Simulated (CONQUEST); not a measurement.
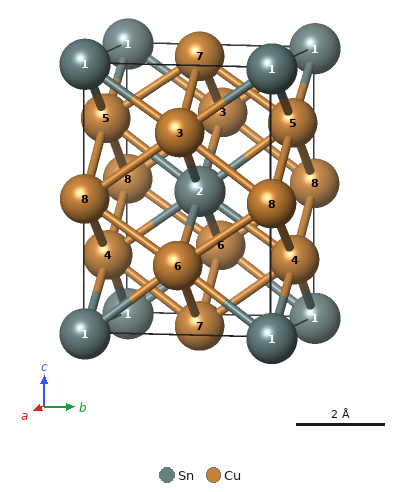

The structure (ball-and-stick view of the cell of the calculation, seen slightly off an axis; atoms are numbered from 1 in the order of the input). Near neighbours in the crystal (not all of them lie inside the picture): Sn has 8 Cu at 2.58 to 2.74 Å; Cu has 4 Cu at 2.61 to 2.73 Å and 4 Sn at 2.58 to 2.74 Å; Cu has 8 Cu at 2.61 to 2.73 Å.

**Density-of-states run, with input and output: Cu3Sn**

The run: density-of-states run of Cu3Sn (P1, 8 atoms in the cell). Method and program: Kohn-Sham DFT of a periodic cell, PBEint, PseudoDojo NC PBEsol, no spin polarisation (CONQUEST 1.3).

The structure derives from a Materials Project entry. It belongs to a series of runs on one base structure; here: atoms moved at random by about 0.05 A.

The input:
```
IO.Title Cu3Sn
IO.Coordinates coords.dat
IO.FractionalAtomicCoords T
IO.Iprint 2
IO.Iprint_init 1
General.NumberOfSpecies 2
General.PseudopotentialType hamann
General.FunctionalType -60062
General.DifferentFunctional T
AtomMove.TypeOfRun static
AtomMove.FullStress T
Grid.GridCutoff 150
DM.SolutionMethod diagon
Diag.MPMesh T
Diag.GammaCentred T
Diag.MPMeshX 4
Diag.MPMeshY 4
Diag.MPMeshZ 3
Diag.kT 0.00367493
minE.SCTolerance 1e-6
Diag.SmearingType 1
Diag.MPOrder 2
SC.MaxIters 100
IO.AtomChargeOutput T
IO.writeDOS T
IO.write_proj_DOS T
IO.DumpChargeDensity T
IO.DumpESPot T
%block ChemicalSpeciesLabel
1 118.710 Sn
2 63.550 Cu
%endblock
```

Run as:
```bash
Conquest, then PostProcessCQ with the Process lines added to Conquest_input
```

What the program printed:
```
Simulation cell dimensions:     8.2393 a0 x     8.2393 a0 x    11.6521 a0

      Atomic coordinates (a0)
         Atom         X         Y         Z  Species
            1    0.0727    0.0801   11.5929        1
            2    4.1923    4.1997    5.7668        1
            3    0.0168    4.2355    8.7381        2
            4    4.1364    0.1159    2.9120        2
            5    4.0752    0.0150    8.8080        2
            6    8.1948    4.1347    2.9819        2
            7    4.0491    4.1499   11.5842        2
            8    8.1688    0.0302    5.7581        2

         Monkhorst-Pack mesh:   4 x   4 x   3 gamma-centred
        This calculation includes non-local pseudopotentials,
         with a maximum core radius of      7.49378415

    Job title: Cu3Sn
    Job to be run: static calculation

    Ground state search:
      Support functions represented with PAO basis
      1:1 PAO to SF mapping
      Non-spin-polarised electrons
      Solving for the K matrix using diagonalisation
      Using order  2 Methfessel-Paxton smearing

    Integration grid size:     48 x   48 x   72

    Integration grid spacing:  0.172 a0 x 0.172 a0 x 0.162 a0

    Number of species:  2
    --------------------------------------------------------
    |   #  mass (au)  Charge (e)  SF Rad (a0)  NSF  Label  |
    --------------------------------------------------------
    |   1    118.710      14.000        7.724   18  Sn     |
    |   2     63.550      19.000        7.209   19  Cu     |
    --------------------------------------------------------
          SCF tolerance:                 0.00000100
          SCF iterations:               100

    LibXC version:  6. 2. 2
    Using the GGA functional PBE for hybrid interfaces
    Using the GGA functional PBE for hybrid interfaces

           radial cut-off to be used is taken to be max PAO cut-off radius for this species:    7.493784

           greatest ang. mom. for making density from PAOs:  2

           radial cut-off to be used is taken to be max PAO cut-off radius for this species:    7.031809

           greatest ang. mom. for making density from PAOs:  2
    Minimum blocs/proc is     2592. Maximum blocs/proc is     2592
    set_atom_dens: In set_atomic_density, electrons :     142.000000000000
 matrix_size & matrix_size_padH =          150         150

    Screened ion int: energy:   -1100.897829761589 Ha

    new_SC_potl: Starting.  Tolerance:  0.10000E-05

    PulayMixSC: Starting Pulay mixing, A_up =  0.500 A_dn =  0.500
    PulayMixSC: Spin non-polarised calculation.
          Harris-Foulkes Energy            :     -1294.113724082621957 Ha
          GroundState Energy (kT --> 0)    :     -1294.113678063580892 Ha
          Free Energy (E-TS)               :     -1294.113662723900461 Ha
          DFT Total Energy                 :     -1293.270173356187115 Ha
          Total number of electrons        :       142.000000000002473
    PulayMixSC: Pulay iteration     1 residual:              0.35150E-02
          Harris-Foulkes Energy            :     -1294.015260301825492 Ha
          GroundState Energy (kT --> 0)    :     -1294.015278798234249 Ha
          Free Energy (E-TS)               :     -1294.015284963704062 Ha
          DFT Total Energy                 :     -1293.638786012479159 Ha
          Total number of electrons        :       142.000060899435113
    PulayMixSC: Pulay iteration     2 residual:              0.21747E-02
          Harris-Foulkes Energy            :     -1293.883478522145879 Ha
          GroundState Energy (kT --> 0)    :     -1293.883418689731798 Ha
          Free Energy (E-TS)               :     -1293.883398745593695 Ha
          DFT Total Energy                 :     -1293.879674781665472 Ha
          Total number of electrons        :       142.000080177868227
    PulayMixSC: Pulay iteration     3 residual:              0.26847E-03
          Harris-Foulkes Energy            :     -1293.882204172168713 Ha
          GroundState Energy (kT --> 0)    :     -1293.882181181390479 Ha
          Free Energy (E-TS)               :     -1293.882173517797810 Ha
          DFT Total Energy                 :     -1293.882044099251971 Ha
          Total number of electrons        :       142.000103893837803
    PulayMixSC: Pulay iteration     4 residual:              0.61523E-04
          Harris-Foulkes Energy            :     -1293.882196551613333 Ha
          GroundState Energy (kT --> 0)    :     -1293.882163192480675 Ha
          Free Energy (E-TS)               :     -1293.882152072769713 Ha
          DFT Total Energy                 :     -1293.882024640274494 Ha
          Total number of electrons        :       142.000117172382943
    PulayMixSC: Pulay iteration     5 residual:              0.43791E-04
          Harris-Foulkes Energy            :     -1293.882162834857127 Ha
          GroundState Energy (kT --> 0)    :     -1293.882131327137131 Ha
          Free Energy (E-TS)               :     -1293.882120824564026 Ha
          DFT Total Energy                 :     -1293.882137239888607 Ha
          Total number of electrons        :       142.000120509449403
    PulayMixSC: Pulay iteration     6 residual:              0.18385E-04
          Harris-Foulkes Energy            :     -1293.882152213485824 Ha
          GroundState Energy (kT --> 0)    :     -1293.882123923824111 Ha
          Free Energy (E-TS)               :     -1293.882114493937024 Ha
          DFT Total Energy                 :     -1293.882150324862323 Ha
          Total number of electrons        :       142.000119907927342
    PulayMixSC: Pulay iteration     7 residual:              0.47646E-05
          Harris-Foulkes Energy            :     -1293.882152235786862 Ha
          GroundState Energy (kT --> 0)    :     -1293.882123131169010 Ha
          Free Energy (E-TS)               :     -1293.882113429629726 Ha
          DFT Total Energy                 :     -1293.882152210048616 Ha
          Total number of electrons        :       142.000121250471807
    PulayMixSC: Pulay iteration     8 residual:              0.57447E-06
    PulayMixSC: Reached SCF tolerance of  0.57447E-06 after      8 iterations
      | Number of electrons      =       142.000121
      |* band energy as 2Tr[K.H] =      -191.314927002241404 Ha
      |  screened ion-ion energy =     -1100.897829761588810 Ha
      |  Ha correction           =        11.709620481230647 Ha
      |  XC correction           =       -13.379033437563825 Ha
      | GS Energy with kT -> 0   =     -1293.882123131169010 Ha
      | Free Energy as E-TS      =     -1293.882113429629726 Ha
      |* Harris-Foulkes energy   =     -1293.882152235786862 Ha
      |* DFT total energy        =     -1293.882152210048616 Ha
      |  estimated accuracy      =        -0.000000025738245 Ha
    get_E_and_F: Change in energy during last step of electronic optimisation: -0.22301E-07

    BIBLIOGRAPHY: Please consider citing the following references in the conquest.bib file

    CONQUEST:         Bowler2002pt, Miyazaki2004, Nakata2020
    Basis:            Bowler2019
    DM:               Bowler:2006xr
    Pseudopotentials: Hamann2013, Bowler2019
    XC references from LibXC:

    Warnings written to file Conquest_warnings; please check
```

File PostProcessCQ.log:
```
CONQUEST charge density conversion and STM image simulation

D. R. Bowler (UCL) and A. Nakata (NIMS)

  Creating projected density of states (pDOS); also generating DOS

  Calculating density of states (DOS)
    Reading k-points from eigenvalues file, not setting from input file
    Fermi level:     -0.14904 Ha   (=    -4.055 eV)
  Reading bands between   -0.100E+13Ha and    0.100E+13Ha
  Bands     1 to   150 were written out by CONQUEST
  DOS lower limit set by user:     -0.74900 Ha
  DOS upper limit set by user:      0.25100 Ha
  Sigma set by user:     0.003000 Ha
  Dividing DOS into   301 bins of width     0.003413 Ha
 iDOS_low is    33.999999989799861
  DOS between      -0.761 Ha and Ef integrates to       74.000 electrons
  DOS between      -0.761 Ha and       0.263 Ha integrates to      105.865 electrons

  Calculating projected density of states (DOS)
    Resolving in l
    Producing pDOS for all atoms in cell
  Opening block file: hilbert_make_blk.dat
  Original run on        1 processors
  Results of integrating pDOS between      -0.761 and       0.263 Ha (electrons per atom).
       Atom       Total        l=0        l=1        l=2
          1       3.231      0.934      1.856      0.441
          2       3.231      0.934      1.856      0.441
          3      11.371      0.570      0.999      9.802
          4      11.371      0.570      0.999      9.802
          5      11.371      0.569      1.000      9.802
          6      11.371      0.569      1.000      9.802
          7      11.027      0.474      0.781      9.771
          8      11.027      0.474      0.781      9.771
  Integrated pDOS:      74.000 electrons
```

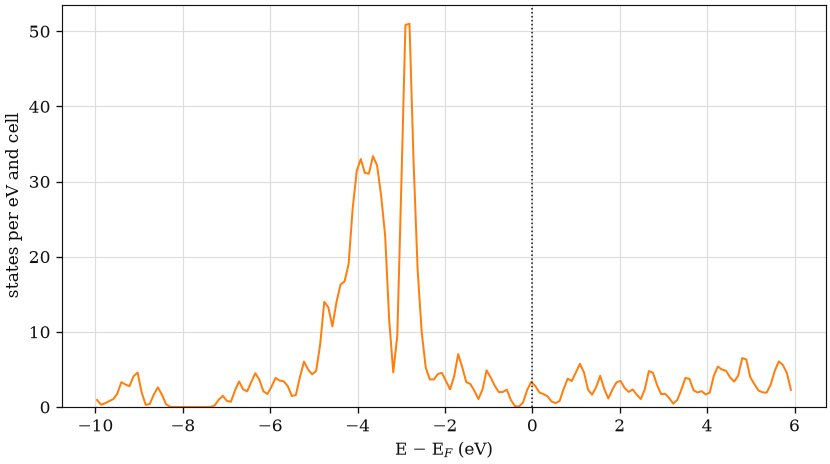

Density of states from the levels on the mesh of the run, whose fine structure reflects that mesh, with energies from the Fermi level of the run. At the top of the window the curve may fall because the computed bands end.

Summary:

```json
{"quantity": "outcome", "value": "converged"}
{"quantity": "space group (tolerance 0.01 Å)", "value": "P1 (1)"}
{"quantity": "electrons treated", "value": "142"}
{"quantity": "free energy", "value": "−35208.3259 eV"}
{"quantity": "Fermi energy of the self-consistent step", "value": "−4.055 eV"}
{"quantity": "gap on the k-point mesh", "value": "none (metallic)"}
{"quantity": "hardware", "value": "1 thread of Intel Xeon (Sapphire Rapids), 16 GiB of memory available, shared host"}
{"quantity": "wall time", "value": "92 s"}
{"quantity": "peak memory", "value": "1.6 GiB"}
```

Notes:

Further notes kept with the run: read_and_write: Functional in input file differs to pseudopotential but proceeding: -60062 -116133. Points of doubt noted for this run: potential of other functional.
